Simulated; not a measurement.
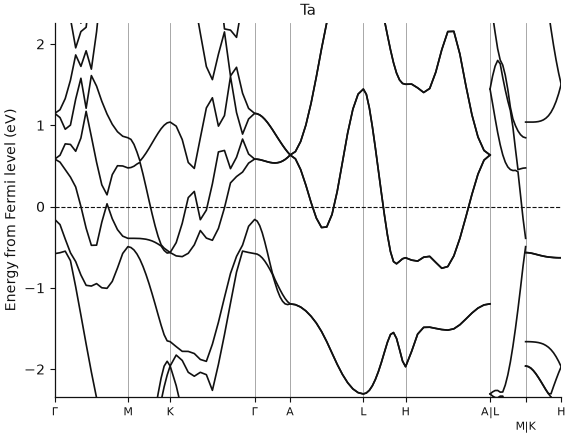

Band structure. Energies are counted from the Fermi level.

System: hcp Ta, space group P6_3/mmc (No. 194), 2 atoms in the cell; a = 2.900 Å, c = 5.166 Å (hexagonal axes).

Method: PBE, built-in PAW, no spin polarisation, no spin-orbit coupling, 11×11×5 k mesh, 420 eV cutoff, Fermi-Dirac smearing of 0.05 eV.

Does this material conduct, going by its bands?

Answer. A metal: bands cross the Fermi level along this path.

Which levels at H lie nearest to the Fermi level?

Answer. At H the nearest levels lie 0.63 eV below and 1.50 eV above the Fermi level.

Spin-orbit coupling is left out, which matters for Ta. This isn't the form of Ta at room conditions, which is bcc. Bands are joined in order of energy, so crossings between the computed points show as kinks or gaps.

Timing: the PBE band structure behind this (2 atoms in its input) took 1.6 s on 2 threads of Arm Neoverse V2, with a peak memory of 0.33 GiB. The host was shared, so the time is rough. The program was a development build.
